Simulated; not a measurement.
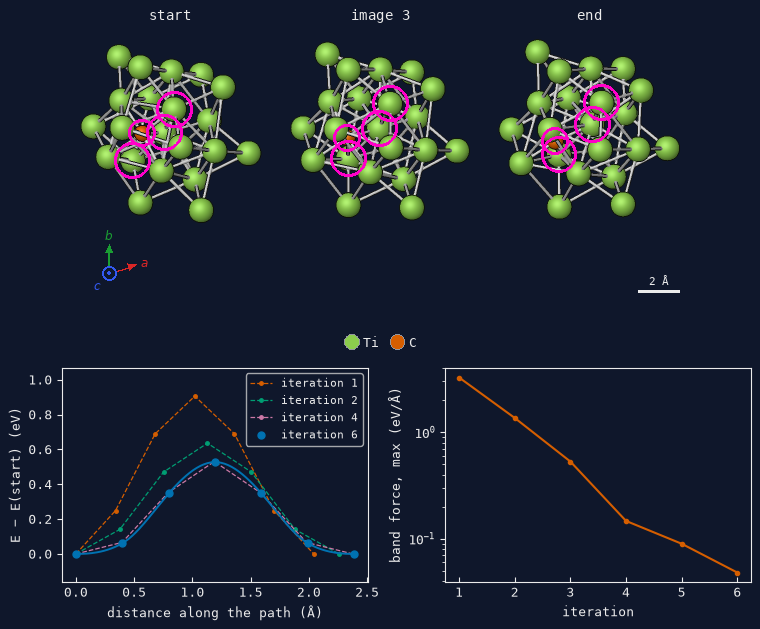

A search for the minimum-energy path of a defect cell of composition Ti18C (19 atoms in the cell) by the nudged elastic band. Images are numbered from 0 (start) to 6 (end). The plot follows the band through its iterations. The picture is a ball-and-stick view of the atoms within 4.7 Å of the middle of the path, seen along the c axis. The atoms that move most are ringed. Bonds to atoms that aren't drawn are left out.

Level of theory: DFT PBE, scalar-relativistic, plane waves, PAW. Set-up: plane-wave cutoff 420 eV; k-point mesh 4 × 4 × 4; Gaussian smearing 0.1 eV; 5 movable images; climbing image.

Q: Judge this run.

A: The run is converged, with reservations. The band converged in 6 iterations. The largest component of the band force went from 3.3 to 0.048 eV/Å. The climbing image converged on the top of the path. Its curvatures weren't checked. The first iteration put the highest image at 0.91 eV. The two ends have the same energy, and the highest point, image 3, lies 0.53 eV above the start.

Limits of the set-up: the periodic images lie only 7.3 Å apart, so the values are limited by the cell's size.

Cost: 35 min on 4 threads of Arm Neoverse V1, with other jobs on the host, peak memory 5.1 GiB.
